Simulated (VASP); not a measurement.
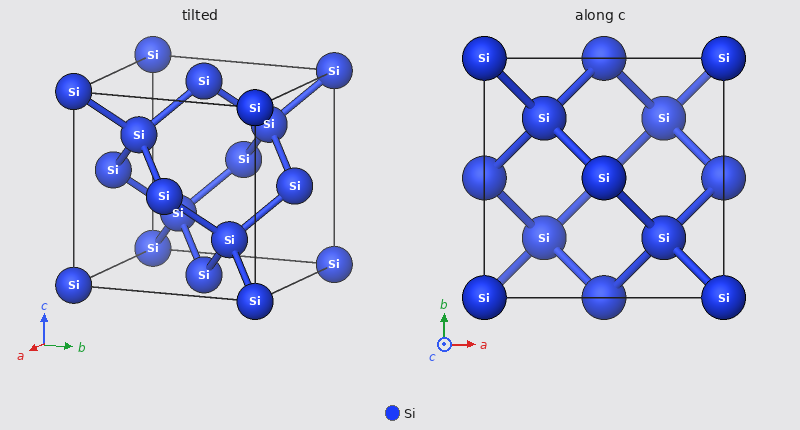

Si, diamond, space group Fd-3m (No. 227), a = 5.427 Å, b = 5.427 Å, c = 5.427 Å, α = 90.00°, β = 90.00°, γ = 90.00°. This ball-and-stick model is shown slightly off an axis and along the c axis. The conventional unit cell is drawn as a box. This one geometry was run with four functionals. The cell is a structure as deposited in the Crystallography Open Database.

Alike in all runs: VASP 6.6.1; cutoff 520 eV; k mesh 7 × 7 × 7 on the run's cell of 2 atoms; occupations fermi-dirac, width 0.02 eV; no spin polarisation; no spin-orbit coupling. LDA runs use LDA potentials, the others PBE ones.

| level | pressure (GPa) | gap (eV) |
| --- | --- | --- |
| PBEsol | 0.5 | 0.45 |
| r2SCAN | ? | ? |
| PBE | 2.2 | 0.57 |
| LDA | -1.2 | 0.46 |

### Fill in the row of r2SCAN.

Pressure 0.7 GPa; gap 0.77 eV. That is between PBEsol and PBE in pressure.

### Order the levels by the equilibrium volume that these pressures point to, smallest first.

LDA (-1.2 GPa), PBEsol (0.5 GPa), r2SCAN (0.7 GPa), PBE (2.2 GPa). A higher pressure at one volume points to a larger equilibrium volume, as long as the bulk moduli are alike; rows a few tenths of a GPa apart can't be told apart.

Gaps are the least found on the k-mesh, which misses some points of high symmetry; where the band edges lie there, the true gap is smaller, at times by an eV.

Caveat: rows whose functional differs from that of their potentials carry a shift in pressure and volume, which can reorder them; semilocal functionals give gaps below the measured ones.

Wall time of the runs with 2 atoms in the input: LDA single point, 2.5 s; PBE single point, 3.1 s; PBEsol single point, 3.6 s; r2SCAN single point, 11 s. They ran on 4 MPI ranks of Intel Xeon Platinum 8488C (Sapphire Rapids). Launch command: `mpirun -np 4 vasp_std > vasp.out`. Each time covers all that its run computed. The hosts were shared with other jobs, which can slow a run.
